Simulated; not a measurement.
## Run report: HfSi23C24 (charge −1), single-point calculation (part 1 of 2)

The run: single-point calculation of HfSi23C24 (defect cell, 48 atoms in the cell, total charge −1). Method and program: DFT PBE, scalar-relativistic, plane waves, PAW, spin-polarised.

The structure derives from an entry of the Crystallography Open Database.

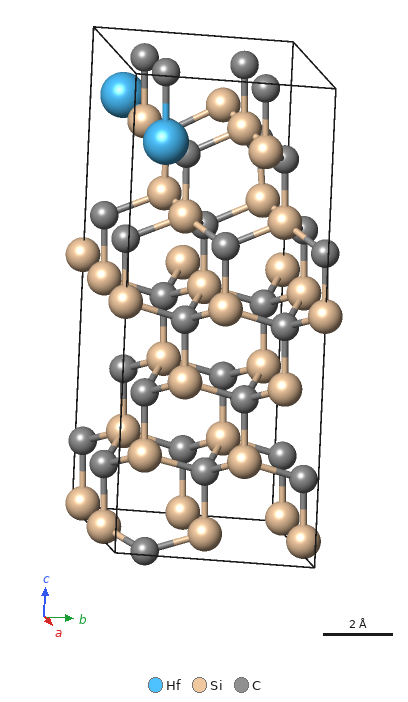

*The structure (ball-and-stick view of the cell of the calculation, seen slightly off an axis).*

Near neighbours in the crystal (not all of them lie inside the picture): Hf has 4 C at 2.06 to 2.10 Å; Si has 4 C at 1.84 to 1.91 Å; C has 4 Si at 1.86 to 1.91 Å; C has 1 Hf at 2.06 to 2.10 Å and 3 Si at 1.84 to 1.86 Å.

Summary

- outcome: converged
- electrons treated: 215
- free energy: −36361.6096 eV
- Fermi energy: 12.171 eV
- gap on the k-point mesh: none (metallic)
- net moment of the cell: 0.35 μB
- integrated absolute moment: 0.40 μB
- largest force (length of the vector): 0.298 eV/Å
- hardware: 4 threads of Arm Neoverse N1, 24 GiB of memory available, shared host
- wall time: 12 min (CPU time 47 min)
- peak memory: 4 GiB

Warnings of the run: the state was not tested for a lower one. Spin–orbit coupling is left out, which matters for Hf. The k-point mesh is coarse for a cell of this size, so the results may not be converged.

Input
```yaml
crystal:
  lattice:
    - [-6.1556, 0.0, 0.0]
    - [-3.0778, -5.335, 0.0]
    - [-3.0778, 0.0, 15.1219]
  atoms:
    - { symbol: Hf, position: [0.9856513229, 0.1667845007, 0.8617145014], spin: 0.2 }
    - { symbol: Si, position: [0.4881095629, 0.1667618554, 0.856799752] }
    - { symbol: Si, position: [0.9879020426, 0.6669277982, 0.8568063897] }
    - { symbol: Si, position: [0.4881584452, 0.6668900881, 0.8568250202] }
    - { symbol: Si, position: [0.9039027125, 0.8340337748, 0.3579676217] }
    - { symbol: Si, position: [0.4040286991, 0.8342621997, 0.3574958975] }
    - { symbol: Si, position: [0.9047790952, 0.332988651, 0.3576064728] }
    - { symbol: Si, position: [0.4044407617, 0.3329902628, 0.3576048573] }
    - { symbol: Si, position: [0.9879717298, 0.5006603824, 0.5232255588] }
    - { symbol: Si, position: [0.4891338235, 0.5003417595, 0.5212083461] }
    - { symbol: Si, position: [0.9878890978, 0.0002139105, 0.52340048] }
    - { symbol: Si, position: [0.4883067457, 0.0002392681, 0.5233890976] }
    - { symbol: Si, position: [0.7338107966, 0.5033546726, 0.0288442998] }
    - { symbol: Si, position: [0.2372076962, 0.5001493876, 0.0252795548] }
    - { symbol: Si, position: [0.7339266516, 0.9984719578, 0.028769005] }
    - { symbol: Si, position: [0.238667654, 0.998439444, 0.0287616699] }
    - { symbol: Si, position: [0.7380737856, 0.8336763998, 0.6899552025] }
    - { symbol: Si, position: [0.2413662359, 0.8296865563, 0.6874417702] }
    - { symbol: Si, position: [0.7354243775, 0.3356728982, 0.6873723346] }
    - { symbol: Si, position: [0.241327408, 0.3356962585, 0.6873727542] }
    - { symbol: Si, position: [0.820917078, 0.1666560168, 0.1912993808] }
    - { symbol: Si, position: [0.3199149068, 0.1667807352, 0.1931855281] }
    - { symbol: Si, position: [0.8198509019, 0.6667765268, 0.1934966383] }
    - { symbol: Si, position: [0.3196724479, 0.6667760394, 0.1934893949] }
    - { symbol: C, position: [0.925227575, 0.5008597797, 0.6484816064] }
    - { symbol: C, position: [0.4277002796, 0.5004871658, 0.6439360078] }
    - { symbol: C, position: [0.9252610004, 1.0001756887, 0.648595617] }
    - { symbol: C, position: [0.4257710513, 1.0002136162, 0.6485820624] }
    - { symbol: C, position: [0.6712968436, 0.5039111628, 0.1532860093] }
    - { symbol: C, position: [0.1744143664, 0.5001151366, 0.1508292483] }
    - { symbol: C, position: [0.6714859438, -0.0020103084, 0.1531396979] }
    - { symbol: C, position: [0.1771762777, -0.0020115795, 0.1531397179] }
    - { symbol: C, position: [0.916153216, 0.1669604017, 1.0005566747], spin: 0.2 }
    - { symbol: C, position: [0.4251171708, 0.1665585624, 0.9830078929] }
    - { symbol: C, position: [0.924710625, 0.6669636588, 0.9830074954] }
    - { symbol: C, position: [0.4251646908, 0.6669372581, 0.9830052803] }
    - { symbol: C, position: [0.8417811323, 0.8339225728, 0.4823294832] }
    - { symbol: C, position: [0.3417701274, 0.8346198834, 0.4816593503] }
    - { symbol: C, position: [0.8430886599, 0.3329691927, 0.4817427751] }
    - { symbol: C, position: [0.3420168037, 0.3329824706, 0.4817337468] }
    - { symbol: C, position: [0.6753226148, 0.8336224068, 0.8154829434] }
    - { symbol: C, position: [0.1904582577, 0.8087077416, 0.8102227402], spin: 0.2 }
    - { symbol: C, position: [0.6532389225, 0.3460185308, 0.8101763512], spin: 0.2 }
    - { symbol: C, position: [0.1903250015, 0.3460373591, 0.8101745111], spin: 0.2 }
    - { symbol: C, position: [0.7583480337, 0.1667497519, 0.3163682269] }
    - { symbol: C, position: [0.2576502534, 0.1675931971, 0.3169280256] }
    - { symbol: C, position: [0.758523728, 0.6664808679, 0.3175339567] }
    - { symbol: C, position: [0.2572801791, 0.6664786129, 0.3175215753] }
magnetization:
  spin_polarized: true
total_charge: -1
basis:
  ecutwfc: 420
  fft_grid_basis: typed
kpoints:
  mp_grid: { grid: [2, 2, 2] }
hamiltonian:
  xc: pbe
  pseudopotentials: { kind: paw }
scf:
  occupations: { method: gaussian, width: 0.05 }
output:
  forces: true
  stress: false
  eigenvalues: true
  bader: true
  write_density: true
  volumetric_format: npy
  populations: true
```

Launched with:
```bash
dft run input.yaml --threads 4 --pin off --max-ram 10240MiB --backend cpu --events-out ev --progress --plain --runs-dir out
```

The program's output
```
Engine: dft, aarch64-unknown-linux-gnu
Pseudopotentials: kind: paw
Pseudopotential: Hf, paw, valence charge 26, recommended cutoff 420 eV (normal), Hf.paw
Pseudopotential: Si, paw, valence charge 4, recommended cutoff 420 eV (normal), Si.paw
Pseudopotential: C, paw, valence charge 4, recommended cutoff 420 eV (normal), C.paw
Functional definition: PBE
  parameter kappa = 0.804
  parameter beta = 0.06672455060314922
  exchange = pbe_x(kappa = kappa, mu = beta*pi^2/3)
  correlation = pbe_c(beta = beta)
Crystal: 48 atoms, lattice volume = 496.605 Å³
Basis set: ecut = 420 eV, 9737 PW (Γ), exchange–correlation on 90×90×216 points (8 copies of the dense FFT grid, shifted against one another)
Bands: 156, of which v1, the nominal top of the filled ones, is band 108 counted from 1 (107 counted from 0)
Symmetry: 1 space group operations
Space group: P1 (ITA 1), of the structure as read, at distance tolerance 7.9e-5 Å
Magnetic group: BNS 1.1 (UNI 1), of the structure as read, at distance tolerance 7.9e-5 Å
k-points: 8
Non-local potential: Hf, projectors of the file, l = 0: 3, l = 1: 2, l = 2: 2, l = 3: 3
Non-local potential: Si, projectors of the file, l = 0: 2, l = 1: 2, l = 2: 2
Non-local potential: C, projectors of the file, l = 0: 2, l = 1: 2, l = 2: 1
PAW form: soft (Blöchl's): semilocal exchange-correlation on the pseudo side does not see the compensation charge
PAW one-centre angular grid: Hf, 590 points (default); XC on 64 Gauss nodes
PAW one-centre angular grid: Si, 110 points (default); XC on 64 Gauss nodes
PAW one-centre angular grid: C, 110 points (default); XC on 64 Gauss nodes
Initial density: superposition of atomic densities (chi_scale 0.1, normalization cell, long waves 98 % of neutral atoms scaled as one to the charged cell's electrons (reshape's long-wave potential 1.98 eV rms, cloud 2.51 Å wide))
Starting moments: Σ|m| = 1 μB on 5 of 48 sites
Initial wavefunctions: pseudopotential atomic-orbital guess
Functional: x = pbe(κ = 0.804, μ = 0.2195149727645171), c = pbe(β = 0.06672455060314922)
SCF iter   1: F=—  HF=-36363.513313 eV  |F-HF|=—  |Δ(HF+E_count)|=         —  Δρ=7.26e-2 (↑7.10e-2 ↓7.26e-2)  dr2=1.33e2  dr2_m=5.71e-2  M=0.038 μB ∫|m|=0.104 μB  β_m=0.30  ethr=3.10e-3  ⟨swp⟩=5.6  Hψ=10459  notcnv=0  defer=461
Mixer restart at iter 1: flushing history
preconditioner: auto → Kerker (q_TF=auto, 2.373 Å⁻¹)  [metal: Δε(μ)=0.003 eV  Ē_g=13.097 eV  σ=0.050 eV  W_gap=0.04  n_scr=108 (ndim 8)  ℏωp=24.0 eV  f_vac=0.000  D(μ)=11.98/eV (n_scr^D=74)]
spin=Collinear: Kerker preconditioning applied to the charge; magnetization (m = ρ↑ − ρ↓) channel mixes plain (no charge-response kernel on spin).
SCF iter   2: F=—  HF=-36358.281682 eV  |F-HF|=—  |Δ(HF+E_count)|=    5.23e0  Δρ=4.71e-2 (↑4.57e-2 ↓4.71e-2)  dr2=5.66e1  dr2_m=2.75e-2  M=0.037 μB ∫|m|=0.092 μB  β_m=0.56  ethr=3.10e-3  ⟨swp⟩=2.8  Hψ=4629  notcnv=0  defer=692
SCF iter   3: F=—  HF=-36362.088285 eV  |F-HF|=—  |Δ(HF+E_count)|=    3.81e0  Δρ=1.19e-2 (↑1.16e-2 ↓1.19e-2)  dr2=5.08e0  dr2_m=6.85e-4  M=0.052 μB ∫|m|=0.064 μB  β_m=0.72  ethr=3.10e-3  ⟨swp⟩=3.0  Hψ=4308  notcnv=0  defer=692
SCF iter   4: F=—  HF=-36361.795978 eV  |F-HF|=—  |Δ(HF+E_count)|=   2.92e-1  Δρ=5.11e-3 (↑5.11e-3 ↓5.11e-3)  dr2=7.39e-1  dr2_m=5.85e-5  M=0.029 μB ∫|m|=0.036 μB  β_m=0.67  ethr=2.36e-3  ⟨swp⟩=3.0  Hψ=4799  notcnv=0  defer=644
SCF iter   5: F=—  HF=-36361.555195 eV  |F-HF|=—  |Δ(HF+E_count)|=   2.41e-1  Δρ=2.19e-3 (↑2.19e-3 ↓2.17e-3)  dr2=1.76e-1  dr2_m=1.43e-5  M=0.016 μB ∫|m|=0.023 μB  β_m=0.67  ethr=3.44e-4  ⟨swp⟩=5.0  Hψ=5893  notcnv=0  defer=644
SCF iter   6: F=—  HF=-36361.603107 eV  |F-HF|=—  |Δ(HF+E_count)|=   4.79e-2  Δρ=1.10e-3 (↑1.10e-3 ↓1.08e-3)  dr2=9.28e-2  dr2_m=4.96e-6  M=0.010 μB ∫|m|=0.015 μB  β_m=0.84  ethr=8.21e-5  ⟨swp⟩=2.0  Hψ=4316  notcnv=0  defer=644
SCF iter   7: F=—  HF=-36361.609014 eV  |F-HF|=—  |Δ(HF+E_count)|=   5.91e-3  Δρ=3.86e-4 (↑3.86e-4 ↓3.80e-4)  dr2=1.56e-2  dr2_m=1.36e-6  M=0.006 μB ∫|m|=0.008 μB  β_m=0.92  ethr=4.32e-5  ⟨swp⟩=1.1  Hψ=2498  notcnv=0  defer=644
SCF iter   8: F=—  HF=-36361.608190 eV  |F-HF|=—  |Δ(HF+E_count)|=   8.25e-4  Δρ=1.08e-4 (↑1.07e-4 ↓1.08e-4)  dr2=1.02e-3  dr2_m=1.25e-7  M=0.003 μB ∫|m|=0.004 μB  β_m=0.93  ethr=7.26e-6  ⟨swp⟩=2.2  Hψ=3836  notcnv=0  defer=644
SCF iter   9: F=—  HF=-36361.608121 eV  |F-HF|=—  |Δ(HF+E_count)|=   6.89e-5  Δρ=4.32e-5 (↑4.25e-5 ↓4.32e-5)  dr2=1.13e-4  dr2_m=1.71e-8  M=0.002 μB ∫|m|=0.002 μB  β_m=0.96  ethr=4.77e-7  ⟨swp⟩=2.6  Hψ=4074  notcnv=0  defer=644
SCF iter  10: F=—  HF=-36361.608100 eV  |F-HF|=—  |Δ(HF+E_count)|=   2.04e-5  Δρ=1.61e-5 (↑1.54e-5 ↓1.61e-5)  dr2=2.01e-5  dr2_m=5.65e-9  M=0.002 μB ∫|m|=0.002 μB  β_m=0.98  ethr=5.23e-8  ⟨swp⟩=2.0  Hψ=4218  notcnv=0  defer=644
SCF iter  11: F=—  HF=-36361.607973 eV  |F-HF|=—  |Δ(HF+E_count)|=   1.28e-4  Δρ=6.36e-6 (↑6.29e-6 ↓6.36e-6)  dr2=3.22e-6  dr2_m=7.36e-9  M=0.002 μB ∫|m|=0.003 μB  β_m=0.99  ethr=9.36e-9  ⟨swp⟩=2.0  Hψ=4219  notcnv=0  defer=644
SCF iter  12: F=—  HF=-36361.607972 eV  |F-HF|=—  |Δ(HF+E_count)|=   5.04e-7  Δρ=3.48e-6 (↑3.48e-6 ↓2.66e-6)  dr2=4.09e-7  dr2_m=1.35e-8  M=0.003 μB ∫|m|=0.004 μB  β_m=0.96  ethr=1.50e-9  ⟨swp⟩=2.0  Hψ=4218  notcnv=0  defer=644
SCF iter  13: F=—  HF=-36361.607972 eV  |F-HF|=—  |Δ(HF+E_count)|=   1.13e-7  Δρ=2.56e-6 (↑2.56e-6 ↓2.23e-6)  dr2=7.15e-8  dr2_m=2.13e-8  M=0.004 μB ∫|m|=0.005 μB  β_m=0.98  ethr=1.90e-10  ⟨swp⟩=2.0  Hψ=4197  notcnv=0  defer=644
SCF iter  14: F=—  HF=-36361.607973 eV  |F-HF|=—  |Δ(HF+E_count)|=   3.46e-7  Δρ=3.23e-6 (↑3.23e-6 ↓3.05e-6)  dr2=8.41e-9  dr2_m=4.37e-8  M=0.006 μB ∫|m|=0.007 μB  β_m=0.99  ethr=3.33e-11  ⟨swp⟩=2.2  Hψ=4216  notcnv=0  defer=644
SCF iter  15: F=—  HF=-36361.607973 eV  |F-HF|=—  |Δ(HF+E_count)|=   5.81e-7  Δρ=4.28e-6 (↑4.28e-6 ↓4.21e-6)  dr2=4.76e-9  dr2_m=8.19e-8  M=0.008 μB ∫|m|=0.009 μB  β_m=0.99  ethr=3.91e-12  ⟨swp⟩=3.1  Hψ=5139  notcnv=0  defer=644
SCF iter  16: F=-36361.607975 eV  HF=-36361.607975 eV  |F-HF|=6.64e-7  |Δ(HF+E_count)|=   1.36e-6  Δρ=6.25e-6 (↑6.02e-6 ↓6.25e-6)  dr2=1.23e-8  dr2_m=1.69e-7  M=0.012 μB ∫|m|=0.013 μB  β_m=0.93  ethr=2.22e-12  ⟨swp⟩=3.7  Hψ=6275  notcnv=0  defer=644  recentre
SCF iter  17: F=-36361.607975 eV  HF=-36361.607974 eV  |F-HF|=6.86e-7  |Δ(HF+E_count)|=   1.20e-7  Δρ=6.00e-6 (↑6.00e-6 ↓5.97e-6)  dr2=2.30e-9  dr2_m=1.63e-7  M=0.012 μB ∫|m|=0.013 μB  β_m=0.97  ethr=2.22e-12  ⟨swp⟩=2.0  Hψ=4228  notcnv=0  defer=644
SCF iter  18: F=-36361.607979 eV  HF=-36361.607977 eV  |F-HF|=1.52e-6  |Δ(HF+E_count)|=   3.02e-6  Δρ=8.90e-6 (↑8.90e-6 ↓8.85e-6)  dr2=2.91e-9  dr2_m=3.58e-7  M=0.018 μB ∫|m|=0.020 μB  β_m=0.98  ethr=1.07e-12  ⟨swp⟩=4.0  Hψ=6722  notcnv=0  defer=644
SCF iter  19: F=-36361.607989 eV  HF=-36361.607985 eV  |F-HF|=3.61e-6  |Δ(HF+E_count)|=   7.69e-6  Δρ=1.37e-5 (↑1.37e-5 ↓1.36e-5)  dr2=6.96e-9  dr2_m=8.54e-7  M=0.028 μB ∫|m|=0.030 μB  β_m=0.99  ethr=1.07e-12  ⟨swp⟩=4.0  Hψ=7334  notcnv=0  defer=644
SCF iter  20: F=-36361.608014 eV  HF=-36361.608005 eV  |F-HF|=9.01e-6  |Δ(HF+E_count)|=   2.02e-5  Δρ=2.19e-5 (↑2.19e-5 ↓2.15e-5)  dr2=5.15e-8  dr2_m=2.14e-6  M=0.044 μB ∫|m|=0.049 μB  β_m=1.00  ethr=1.07e-12  ⟨swp⟩=5.0  Hψ=7920  notcnv=0  defer=644
SCF iter  21: F=-36361.608080 eV  HF=-36361.608058 eV  |F-HF|=2.20e-5  |Δ(HF+E_count)|=   5.26e-5  Δρ=3.49e-5 (↑3.49e-5 ↓3.35e-5)  dr2=5.78e-7  dr2_m=5.32e-6  M=0.070 μB ∫|m|=0.078 μB  β_m=1.00  ethr=1.07e-12  ⟨swp⟩=5.0  Hψ=8099  notcnv=0  defer=644
SCF iter  22: F=-36361.608236 eV  HF=-36361.608192 eV  |F-HF|=4.40e-5  |Δ(HF+E_count)|=   1.34e-4  Δρ=5.52e-5 (↑5.52e-5 ↓4.98e-5)  dr2=9.42e-6  dr2_m=1.25e-5  M=0.113 μB ∫|m|=0.125 μB  β_m=1.00  ethr=1.07e-12  ⟨swp⟩=5.2  Hψ=8425  notcnv=0  defer=644
SCF iter  23: F=-36361.608564 eV  HF=-36361.608512 eV  |F-HF|=5.25e-5  |Δ(HF+E_count)|=   3.20e-4  Δρ=7.98e-5 (↑7.98e-5 ↓6.70e-5)  dr2=5.30e-5  dr2_m=2.41e-5  M=0.177 μB ∫|m|=0.197 μB  β_m=0.69  ethr=1.07e-12  ⟨swp⟩=6.0  Hψ=9437  notcnv=0  defer=644
SCF iter  24: F=-36361.609208 eV  HF=-36361.609189 eV  |F-HF|=1.90e-5  |Δ(HF+E_count)|=   6.78e-4  Δρ=7.99e-5 (↑7.99e-5 ↓6.24e-5)  dr2=8.05e-5  dr2_m=2.21e-5  M=0.275 μB ∫|m|=0.309 μB  β_m=0.84  ethr=1.07e-12  ⟨swp⟩=6.4  Hψ=10599  notcnv=0  defer=644
SCF iter  25: F=-36361.608287 eV  HF=-36361.609540 eV  |F-HF|=1.25e-3  |Δ(HF+E_count)|=   3.51e-4  Δρ=9.84e-5 (↑7.38e-5 ↓9.84e-5)  dr2=1.37e-3  dr2_m=1.92e-5  M=0.371 μB ∫|m|=0.426 μB  β_m=0.84  ethr=1.07e-12  ⟨swp⟩=6.9  Hψ=11187  notcnv=0  defer=644  recentre
SCF iter  26: F=-36361.608567 eV  HF=-36361.608508 eV  |F-HF|=5.93e-5  |Δ(HF+E_count)|=   1.03e-3  Δρ=7.83e-5 (↑6.74e-5 ↓7.83e-5)  dr2=4.05e-5  dr2_m=2.39e-5  M=0.177 μB ∫|m|=0.197 μB  β_m=0.84  ethr=1.07e-12  ⟨swp⟩=7.1  Hψ=11682  notcnv=0  defer=644  recentre
SCF iter  27: F=-36361.609253 eV  HF=-36361.609162 eV  |F-HF|=9.13e-5  |Δ(HF+E_count)|=   6.54e-4  Δρ=7.23e-5 (↑7.12e-5 ↓7.23e-5)  dr2=1.55e-6  dr2_m=2.33e-5  M=0.271 μB ∫|m|=0.306 μB  β_m=0.62  ethr=1.07e-12  ⟨swp⟩=6.4  Hψ=10543  notcnv=0  defer=644
SCF iter  28: F=-36361.609196 eV  HF=-36361.609130 eV  |F-HF|=6.64e-5  |Δ(HF+E_count)|=   3.24e-5  Δρ=7.98e-5 (↑6.85e-5 ↓7.98e-5)  dr2=3.41e-5  dr2_m=2.49e-5  M=0.268 μB ∫|m|=0.302 μB  β_m=0.62  ethr=1.07e-12  ⟨swp⟩=4.4  Hψ=7745  notcnv=0  defer=644  recentre
SCF iter  29: F=-36361.609514 eV  HF=-36361.609521 eV  |F-HF|=7.10e-6  |Δ(HF+E_count)|=   3.92e-4  Δρ=4.25e-5 (↑4.25e-5 ↓3.20e-5)  dr2=3.44e-5  dr2_m=5.97e-6  M=0.327 μB ∫|m|=0.371 μB  β_m=0.26  ethr=1.07e-12  ⟨swp⟩=6.1  Hψ=9957  notcnv=0  defer=644
SCF iter  30: F=-36361.609420 eV  HF=-36361.609517 eV  |F-HF|=9.73e-5  |Δ(HF+E_count)|=   4.36e-6  Δρ=5.35e-5 (↑3.02e-5 ↓5.35e-5)  dr2=1.30e-4  dr2_m=7.35e-6  M=0.375 μB ∫|m|=0.433 μB  β_m=0.65  ethr=1.07e-12  ⟨swp⟩=6.2  Hψ=10108  notcnv=0  defer=644  recentre
SCF iter  31: F=-36361.609567 eV  HF=-36361.609553 eV  |F-HF|=1.34e-5  |Δ(HF+E_count)|=   3.63e-5  Δρ=2.76e-5 (↑2.76e-5 ↓2.75e-5)  dr2=2.10e-7  dr2_m=3.41e-6  M=0.335 μB ∫|m|=0.382 μB  β_m=0.80  ethr=1.07e-12  ⟨swp⟩=6.0  Hψ=9758  notcnv=0  defer=644
SCF iter  32: F=-36361.609503 eV  HF=-36361.609525 eV  |F-HF|=2.19e-5  |Δ(HF+E_count)|=   2.81e-5  Δρ=4.53e-5 (↑3.18e-5 ↓4.53e-5)  dr2=4.92e-5  dr2_m=6.54e-6  M=0.373 μB ∫|m|=0.430 μB  β_m=0.80  ethr=1.07e-12  ⟨swp⟩=6.0  Hψ=9742  notcnv=0  defer=644  recentre
SCF iter  33: F=-36361.609589 eV  HF=-36361.609588 eV  |F-HF|=7.62e-7  |Δ(HF+E_count)|=   6.33e-5  Δρ=7.74e-6 (↑7.64e-6 ↓7.74e-6)  dr2=2.53e-7  dr2_m=2.51e-7  M=0.348 μB ∫|m|=0.398 μB  β_m=0.82  ethr=1.07e-12  ⟨swp⟩=5.5  Hψ=9043  notcnv=0  defer=644
SCF iter  34: F=-36361.609591 eV  HF=-36361.609591 eV  |F-HF|=1.68e-7  |Δ(HF+E_count)|=   2.55e-6  Δρ=2.77e-6 (↑2.77e-6 ↓2.11e-6)  dr2=1.02e-7  dr2_m=1.42e-8  M=0.351 μB ∫|m|=0.402 μB  ethr=1.07e-12  ⟨swp⟩=12.8  Hψ=19131  notcnv=0
Mixer restart at iter 34: flushing history
iteration 34: the SCF's residuals had fallen too slowly under its mixing. It goes on by minimising its free energy, and can end on another state than longer mixing would; under `scf.algorithm: density_mixing` no SCF does so, but by `scf.convergence.dm_fallback`
SCF iter  35: F=—  HF=-36361.609591 eV  |F-HF|=—  |Δ(HF+E_count)|=   1.71e-7  Δρ=2.36e-6 (↑2.36e-6 ↓2.36e-6)  dr2=8.02e-8  dr2_m=2.48e-9  M=0.351 μB ∫|m|=0.403 μB  ethr=1.07e-12  ⟨swp⟩=1.0  Hψ=11953  notcnv=0
SCF iter  36: F=—  HF=-36361.609591 eV  |F-HF|=—  |Δ(HF+E_count)|=   1.23e-7  Δρ=9.15e-7 (↑9.15e-7 ↓8.53e-7)  dr2=4.82e-8  dr2_m=7.08e-10  M=0.352 μB ∫|m|=0.403 μB  ethr=1.07e-12  ⟨swp⟩=1.0  Hψ=7600  notcnv=0
SCF iter  37: F=-36361.609591 eV  HF=-36361.609591 eV  |F-HF|=6.18e-10  |Δ(HF+E_count)|=   4.63e-9  Δρ=1.14e-7 (↑1.14e-7 ↓1.05e-7)  dr2=7.09e-10  dr2_m=1.09e-11  M=0.352 μB ∫|m|=0.403 μB  ethr=1.07e-12  ⟨swp⟩=1.0  Hψ=6745  notcnv=0
SCF iter  38: F=-36361.609591 eV  HF=-36361.609591 eV  |F-HF|=5.97e-10  |Δ(HF+E_count)|=    0.00e0  Δρ=1.14e-7 (↑1.14e-7 ↓1.05e-7)  dr2=7.09e-10  dr2_m=1.09e-11  M=0.352 μB ∫|m|=0.403 μB  ethr=1.00e-12  ⟨swp⟩=1.0  Hψ=6755  notcnv=0
SCF 1 converged in 38 iterations: F = -36361.609591 eV  dr2 = 7.09e-10
  greatest PAW one-centre occupation: 0.998 electrons in one spin orbital (limit 2), on the Hf atom at site 0 (counted from 0), in its partial waves of l = 0
```

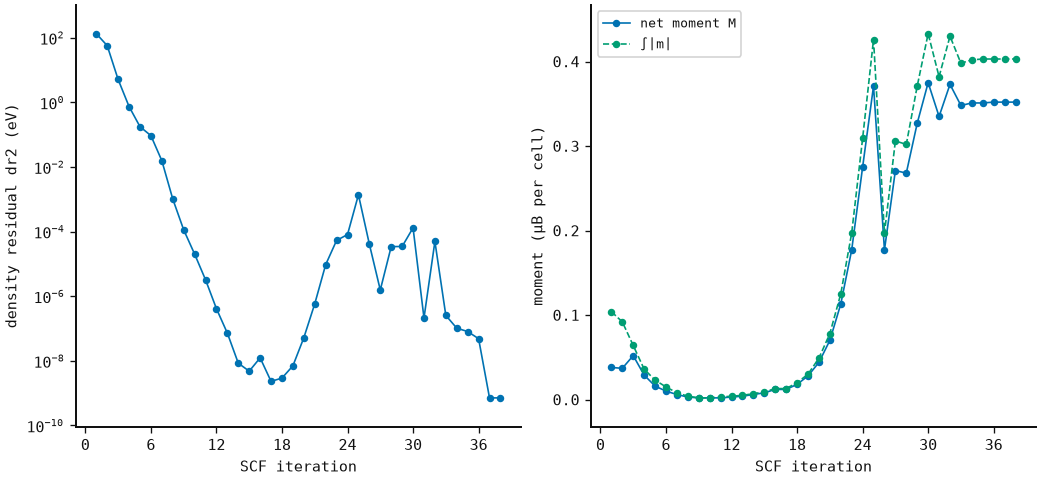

*Convergence of the self-consistent field: density residual dr2 and magnetic moment against the SCF iteration.*

The residual falls unevenly and jumps up by a factor of two or more 10 times on the way down. The net moment goes from 0.0 to 0.4 μB per cell.
